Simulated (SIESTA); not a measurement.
# A series of single points on InSe

System: InSe (4 atoms in the cell).
Method: Kohn-Sham DFT of a periodic cell, PBEsol, PseudoDojo 0.4 standard, converted to PSML, no spin polarisation (SIESTA 5.4.2).

The 6 runs differ only in the geometry, by an even scaling of the cell at fixed fractional positions. The structure derives from an entry of the Crystallography Open Database.

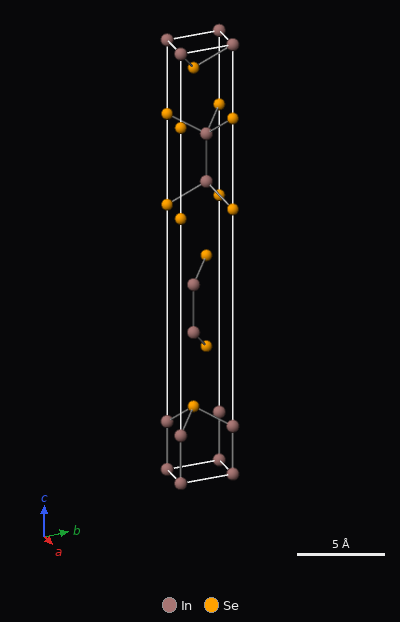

Figure 1. The structure of run 4 (ball-and-stick view of the cell 3 times as large as that of the calculation, set on its symmetry axes, seen slightly off an axis). An atom can appear more than once, as a periodic image.

## Input of run 4
```
SystemName                      InSe
SystemLabel                     InSe
NumberOfSpecies                 2
NumberOfAtoms                   4
%block ChemicalSpeciesLabel
  1  49 In
  2  34 Se
%endblock ChemicalSpeciesLabel

LatticeConstant                 1.0 Ang
%block LatticeVectors
     2.0000000000     1.1547005384     8.4400000000
    -2.0000000000     1.1547005384     8.4400000000
     0.0000000000    -2.3094010768     8.4400000000
%endblock LatticeVectors
AtomicCoordinatesFormat         Fractional
%block AtomicCoordinatesAndAtomicSpecies
     0.8886000000     0.8886000000     0.8886000000  1  In
     0.0000000000     0.0000000000     0.0000000000  1  In
     0.1719000000     0.1719000000     0.1719000000  2  Se
     0.3835000000     0.3835000000     0.3835000000  2  Se
%endblock AtomicCoordinatesAndAtomicSpecies

%block kgrid.MonkhorstPack
    8   0   0  0.0
    0   8   0  0.0
    0   0   8  0.0
%endblock kgrid.MonkhorstPack
XC.Functional                   GGA
XC.Authors                      PBEsol
PAO.BasisSize                   DZP
PAO.EnergyShift                 0.003 Ry
Mesh.Cutoff                     500 Ry
OccupationFunction              FD
ElectronicTemperature           0.05 eV
MaxSCFIterations                120
SCF.MustConverge                false
SCF.Mixer.Method                Pulay
SCF.Mixer.Weight                0.25
SCF.Mixer.History               8
SCF.DM.Tolerance                5.0e-05
SCF.H.Tolerance                 1.0e-03 eV
WriteForces                     true
Charge.Mulliken                 end
%block PAO.Basis
  In 4
  n=5 0 2
    6.955 0.000
  n=5 1 2
    9.500 0.000
  n=4 2 2
    4.114 0.000
  n=5 2 1
    9.500
  Se 4
  n=4 0 2
    5.129 0.000
  n=4 1 2
    6.708 0.000
  n=3 2 2
    2.662 0.000
  n=4 2 1
    6.708
%endblock PAO.Basis
```

Command:
```bash
siesta InSe.fdf > InSe.out 2>&1
```

Run 2 differs from it as follows:
```diff
-     2.0000000000     1.1547005384     8.4400000000
-    -2.0000000000     1.1547005384     8.4400000000
-     0.0000000000    -2.3094010768     8.4400000000
+     1.9729696595     1.1390945640     8.3259319629
+    -1.9729696595     1.1390945640     8.3259319629
+     0.0000000000    -2.2781891280     8.3259319629
```

## Results, with one run withheld

| run | volume per atom (Å³) | free energy per atom, from the lowest run given (meV) | pressure (GPa) | gap on the mesh (eV) |
| --- | --- | --- | --- | --- |
| 1 | 27.483 | 34.28 | 5.02 | 0.51 |
| 2 | 28.068 | ? | ? | ? |
| 3 | 28.652 | 8.13 | 2.26 | 0.39 |
| 4 | 29.237 | 2.06 | 1.10 | 0.34 |
| 5 | 29.822 | 0.00 | 0.06 | 0.29 |
| 6 | 30.406 | 1.55 | −0.88 | 0.24 |

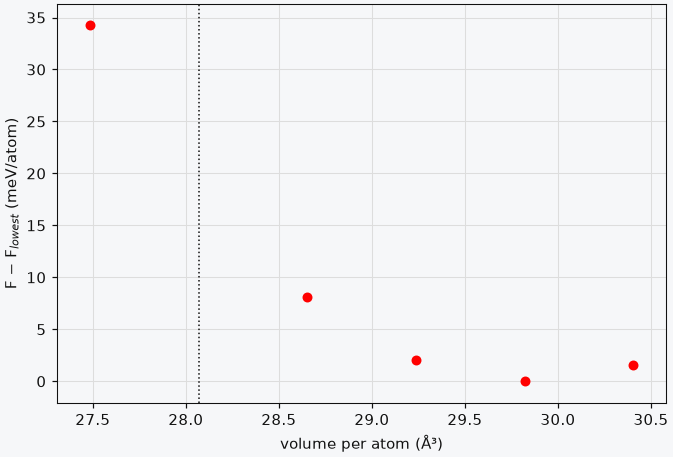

Figure 2. Free energy per atom of the runs given; the dotted line marks run 2.

What should run 2 give?

A cubic polynomial in V^(−2/3) (the Birch–Murnaghan form), fitted to the 5 runs given, misses them by under 0.01 meV per atom. With x = V^(−2/3) − 0.10572 Å⁻², it reads F = 3.1744 + 3531.2 x + 9.8705e+05 x² + 2.9946e+06 x³ (meV per atom). At run 2 it gives 18.68 meV per atom, and the run itself gives 18.70. The slope of the fit gives a pressure −dF/dV of 3.56 GPa there, and the run prints 3.56 GPa. The fit has its minimum at 29.852 Å³ per atom, where V d²F/dV² gives 50 GPa. Cell shape and fractional positions are held, so this is the stiffness under even scaling; the relaxed bulk modulus wasn't computed and can be far lower in a crystal of layers, chains or molecules like this one. The gap on the mesh goes, without turning, from 0.51 eV in run 1 to 0.24 eV in run 6; run 2 has 0.45 eV. These are gaps of this functional on this mesh, which can miss the band edges; they aren't the measured gap.

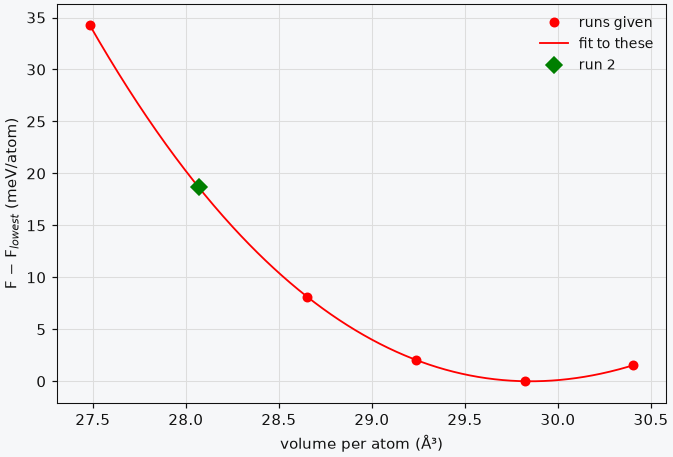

Figure 3. The fit and the withheld run.

## Some lines of the output (run 2)
```
[...]
outcell: Cell volume (Ang**3)        :    112.2701
stepf: Fermi-Dirac step function
siesta: Etot    =    -10198.339676
siesta: FreeEng =    -10198.339678
        iscf     Eharris(eV)        E_KS(eV)     FreeEng(eV)     dDmax    Ef(eV) dHmax(eV)
siesta: E_KS(eV) =           -10199.3901
siesta: E_KS - E_eggbox =    -10199.3901
siesta: Etot    =    -10199.390084
siesta: FreeEng =    -10199.390117
siesta:         Fermi =      -4.356767
siesta: Cell volume =        112.270148 Ang**3
    Orbital volume contribution        =           5.311537 eV
```

Notes: Points of doubt noted for this run: mulliken charges of long orbitals. With a small basis of atomic orbitals these values can differ much from converged plane-wave results.

Run times: 6 timed runs behind this (PBEsol single point; inputs of 4 atoms) took 5.8 to 7 min of wall time each (median 6.5 min), on one thread of Arm Neoverse V1 or Intel Xeon 6975P-C (Granite Rapids). Launch command of the longest: `siesta < InSe.fdf > InSe.out 2>&1`. The hosts were shared with other jobs, which can slow a run.
